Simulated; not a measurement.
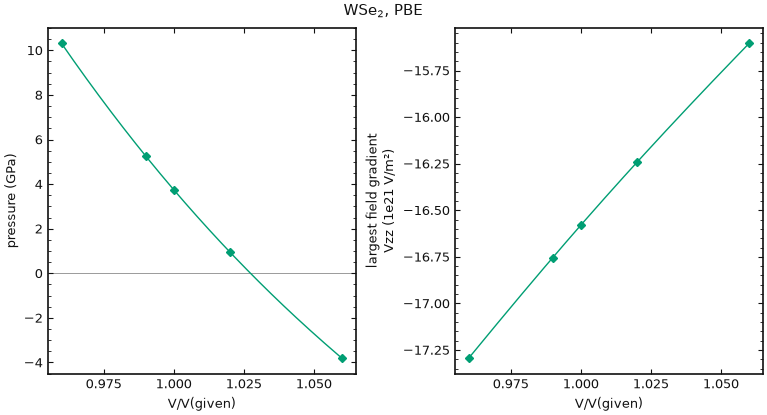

The plot gives the computed pressure and largest field gradient Vzz against V/V(given) for WSe₂, space group P6_3/mmc (No. 194).

Cell as given: a = 3.290 Å, b = 3.290 Å, c = 12.970 Å, α = 90.00°, β = 90.00°, γ = 120.00°; 6 atoms.

Calculation: periodic Kohn-Sham DFT of a crystal at fixed atoms, scaled to the stated factor times the given cell; pressure positive in compression. Level: PBE.

- method: all-electron PAW
- relativity: scalar
- k mesh: 11×11×3
- occupations: Fermi–Dirac
- smearing width: 0.08 eV
- nucleus: Gaussian

V(given) is 20.26 Å³/atom.

Q: How does the pressure vary with V/V(given)?

A: It falls from 10.3 GPa at V/V(given) 0.96 to −3.8 GPa at 1.06, and changes sign near 1.03.

Q: How does the largest field gradient Vzz vary with V/V(given)?

A: It rises from −17.294 1e21 V/m² at V/V(given) 0.96 to −15.605 1e21 V/m² at 1.06.

Q: What does the calculation give for the volume at zero pressure from a fit of the pressures?

A: 20.8 Å³/atom.

Caveats: field gradient without spin-orbit coupling on heavy atoms; no spin-orbit coupling on heavy atoms; the atomic fractions, and in a volume scan the shape, are frozen while scaling, which makes layered, chain and framework solids too stiff.

Time and hardware: 5 timed runs behind this (inputs of 6 atoms) took 24 to 63 s of wall time each (median 24 s), on 2 threads of Arm Neoverse V1 or Intel Xeon 6975P-C (Granite Rapids). Launch command: `dft run input.yaml --threads 2 --pin off --max-ram 6144MiB --backend cpu --events-out ev --progress --plain --runs-dir out`. The hosts were shared with other jobs. The program was a development build.
